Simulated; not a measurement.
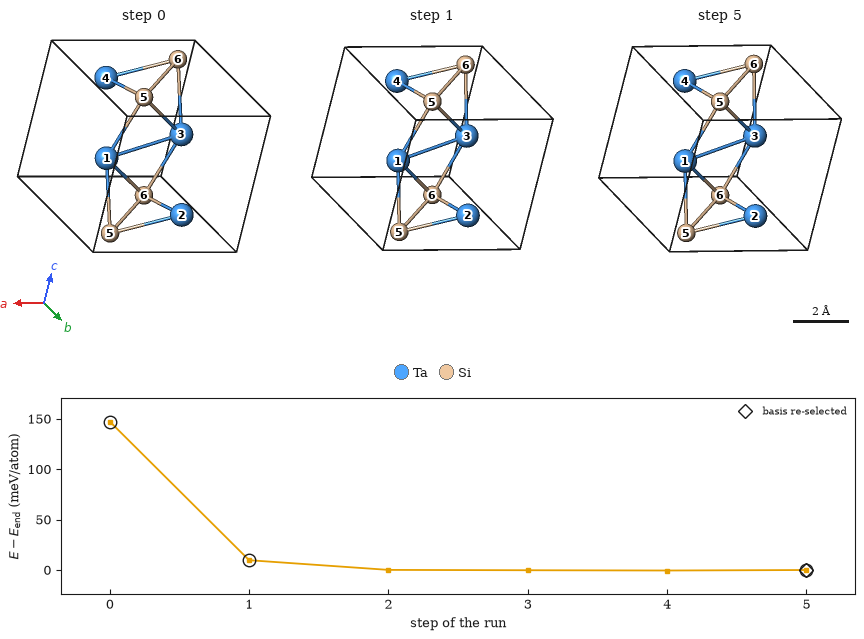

Frames of a relaxation of crystalline Ta2Si (a generated structure, set up in I4/mcm) (coarse preliminary run), marked on the history of the run. Style: ball-and-stick. Shown: the cell of the calculation, from a free direction.

Case: Hf → Ta on all its sites, cell and atoms relaxed.

Theory: DFT r2SCAN, scalar-relativistic, plane waves, PAW. Settings: plane-wave cutoff 500 eV; k-point mesh 6 × 6 × 6; occupations gaussian; smearing width 0.1 eV; no spin polarisation; cell and atoms relaxed; force threshold 0.05 eV/Å; at most 60 steps.

### Describe the path.

The energy falls by 147 meV per atom in 4 accepted moves (5 points after the start). The largest force component goes from 0.71 to 0.00021 eV/Å. Pressure: −18.89 GPa at the start and −0.07 GPa at the end. At 1 point the geometry stayed and the basis and grid were re-selected for the new cell (energy shift of 0.5 meV per atom at most each time). The largest moves relative to the cell, 0.061 Å, are those of Ta1, Ta2, Ta3 and Ta4. Ta1 goes along [−1 1 0]. Si stays in place. The volume changes by −9.6 %, with a = b = c 5.230 → 5.039 Å (−3.7 %), α 103.7° → 104.6°, β 103.7° → 104.6°, γ 121.8° → 119.7°. Near-neighbour distances that change, for instance: Ta1–Ta2 3.449 → 3.260 Å, Ta1–Si5 2.751 → 2.629 Å, Ta1–Ta3 3.065 → 2.944 Å, Ta1–Ta2 (another image) 3.251 → 3.235 Å. The space group stays I4/mcm (No. 140). Energy changes below include the shifts from bases selected anew. From step 0 to 1: Ta atoms move most (0.07 Å), volume −11.9 %, energy −138 meV per atom. From step 1 to 5: volume +2.6 %, energy −9.7 meV per atom.

```
step  E − E(0), meV/atom  largest force component, eV/Å  pressure, GPa  volume, Å³/atom                      note
   0                0.00                         0.7094         -18.89           17.711                          
   1             -137.55                         0.2169           6.28           15.612                          
   2             -147.17                         0.1039          -1.10           16.077                          
   3             -147.51                         0.0784          -0.35           16.039                          
   4             -147.77                         0.0002          -0.06           16.011                          
   5             -147.28                         0.0002          -0.07           16.011  same geometry, new basis
```

The r2SCAN cell relaxation behind this (6 atoms in its input) took 13 s of wall time on 2 threads of AMD EPYC 9R45 (Zen 5), with a peak memory of 0.79 GiB. Command: `dft run input.yaml --threads 2 --pin off --max-ram 5120MiB --backend cpu --events-out ev --progress --plain --runs-dir out`. The host was shared, so the time is rough. The program was a development build.
